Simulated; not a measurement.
Take the following structure.

```cif
data_structure
_symmetry_space_group_name_H-M 'P 1'
_symmetry_Int_Tables_number 1
_cell_length_a 3.4369
_cell_length_b 3.4369
_cell_length_c 5.3568
_cell_angle_alpha 90.000
_cell_angle_beta 90.000
_cell_angle_gamma 120.000
_cell_volume 54.80
loop_
_atom_site_label
_atom_site_type_symbol
_atom_site_fract_x
_atom_site_fract_y
_atom_site_fract_z
_atom_site_occupancy
Sb1 Sb 0.33333 0.66667 0.25000 1
Sb2 Sb 0.66667 0.33333 0.75000 1
```

### Summarise the structure in words.

The element is antimony. The symmetry is that of P6_3/mmc (No. 194), on a primitive hexagonal lattice. The structure type is hexagonal close-packed (Mg type). The cell holds two atoms.

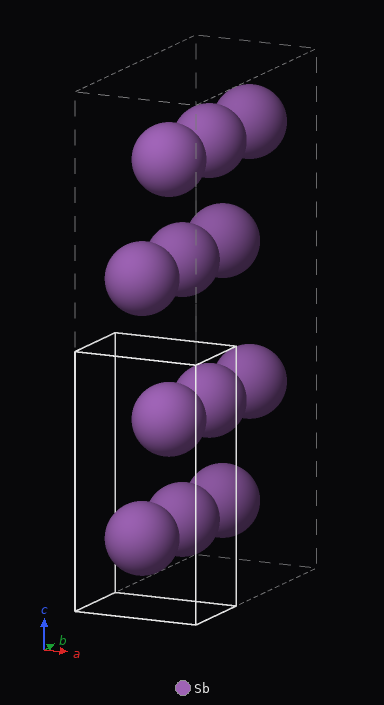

Structure drawing (spheres-only), viewed slightly off an axis. The solid box is one conventional unit cell, and 1×3×2 cells are shown. Colours: antimony purple.

The cell started as a structure as deposited in the Crystallography Open Database. The picture shows the end point of a geometry optimisation with DFT, PBE, PAW with the program's default frozen-core files, scalar-relativistic.

Cost: the run behind this (2 atoms in its input) took 16 s (wall time) on one thread (processor not recorded). Command: `dft run input.yaml --threads 1 --pin off --max-ram 2048MiB --backend cpu --events-out ev --progress --plain --runs-dir out`. The program was a development build.
